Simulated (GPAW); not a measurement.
Input of the run:

```python
from ase import Atoms
from ase.dft.bandgap import bandgap
from ase.io import write
from ase.units import GPa
from gpaw import GPAW, PW

atoms = Atoms(['I', 'I', 'Cu', 'Cu'],
              cell=[[4.09019619, 0.0, 0.0],
                    [0.0, 4.09019619, 0.0],
                    [0.0, 0.0, 6.55145804]],
              scaled_positions=[[0.0, 0.5, 0.74303436],
                                [0.5, 0.0, 0.25696564],
                                [0.0, 0.0, 0.0],
                                [0.5, 0.5, 0.0]],
              pbc=True)

calc = GPAW(mode=PW(600),
            xc='PBE',
            kpts={'size': (5, 5, 4), 'gamma': True},
            occupations={'name': 'fermi-dirac', 'width': 0.05},
            nbands=34,
            convergence={'density': 1e-05, 'energy': 1e-05},
            maxiter=150,
            txt='gpaw.txt')
atoms.calc = calc
energy = atoms.get_potential_energy()
forces = atoms.get_forces()
stress = atoms.get_stress()
calc.write('gs.gpw')
write('result.traj', atoms)
print(f'Energy: {energy:.6f} eV')
print('Forces (eV/A):')
print(forces.round(4))
print('Stress (GPa):', (stress / GPa).round(3))
print('Fermi level:', round(calc.get_fermi_level(), 4), 'eV')
print(f'Gap: {bandgap(calc)[0]:.4f} eV, direct: {bandgap(calc, direct=True)[0]:.4f} eV')

path = atoms.cell.bandpath('GXMGZRAZ,XR,MA', npoints=60, eps=1e-4)
bs_calc = calc.fixed_density(kpts=path, symmetry='off', nbands=54,
                             convergence={'bands': 'CBM+6.0', 'eigenstates': 1e-6}, txt='bands.txt')
bs = bs_calc.band_structure()
bs.write('bs.json')
print(f'Gap on the path: {bandgap(bs_calc)[0]:.4f} eV')
```

System: CuI, space group P4/nmm, 4 atoms in the cell.

Computed with GPAW 26.7.0: PBE, GPAW PAW data sets (gpaw-data 1.2.1), no spin polarisation, no spin-orbit coupling, 5×5×4 k mesh, 600 eV cutoff, Fermi-Dirac smearing of 0.05 eV.

What will the band structure look like? The path is Γ–X–M–Γ–Z–R–A–Z|X–R|M–A.

The material is gapped. The gap along this path is 1.61 eV and direct: both edges lie at Γ. Two bands meet at the valence-band top at Γ: it is doubly degenerate (spin aside). The top valence band spans 1.0 eV and the lowest conduction band 2.5 eV. The direct gaps are 3.72 eV at M, 5.04 eV at A and 2.73 eV at R.

Spin-orbit coupling is left out, which matters for I. LDA, GGA and most meta-GGA functionals understate gaps. The usual form of CuI is zincblende.

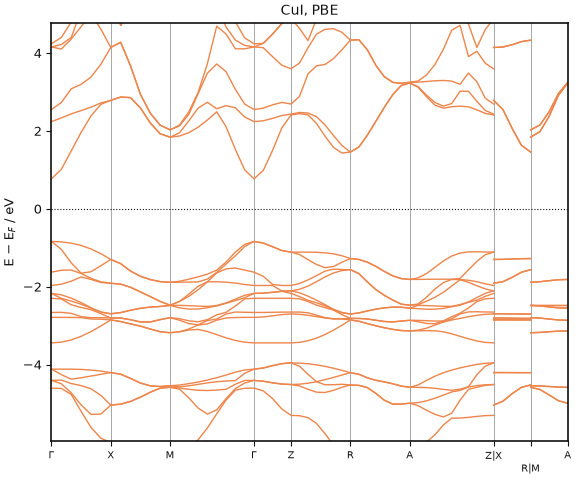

Band structure. Energies are counted from the Fermi level.

Timing: the PBE band structure behind this (4 atoms in its input) needed 95 s on one thread of AMD EPYC 7R43 (Zen 3). The host was shared, so the time is rough.
